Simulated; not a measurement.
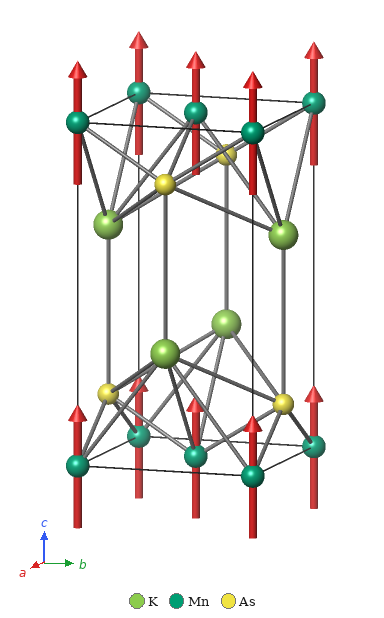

The crystal in a ball-and-stick representation, seen slightly off an axis. The edges of the simulation cell are marked. Arrows are the site magnetic moments above 0.25 μB (those induced on non-metal atoms are left out); longer means larger, in their computed directions (spin part only); red points roughly along the largest moment (counted as +), blue roughly against it and purple across it.

This is the state reached for KMnAs. The numbers come from an electronic-structure code, DFT PBE, spin-orbit coupling, plane waves, PAW, using wavefunction cutoff 420 eV, k-points on a 6×6×4 grid, Gaussian smearing of 0.05 eV, spinor wavefunctions.

Read the magnetic state from the picture.

Ferromagnetic (within this cell). Site moments: 2 Mn +3.4 μB. The net spin moment of the whole cell is 7.9 μB, including what lies between the atoms and on sites without an arrow.

Starting structure: a structure listed in the Materials Project. It was relaxed at fixed volume with DFT PBE, spin-orbit coupling, plane waves, PAW.

The PBE fixed-volume relaxation with spin-orbit coupling behind this (6 atoms in its input) needed 87 s (wall time) on 4 threads of Intel Xeon 6975P-C (Granite Rapids), with a peak memory of 1.8 GiB. The host was shared, so the time is rough. The program was a development build.
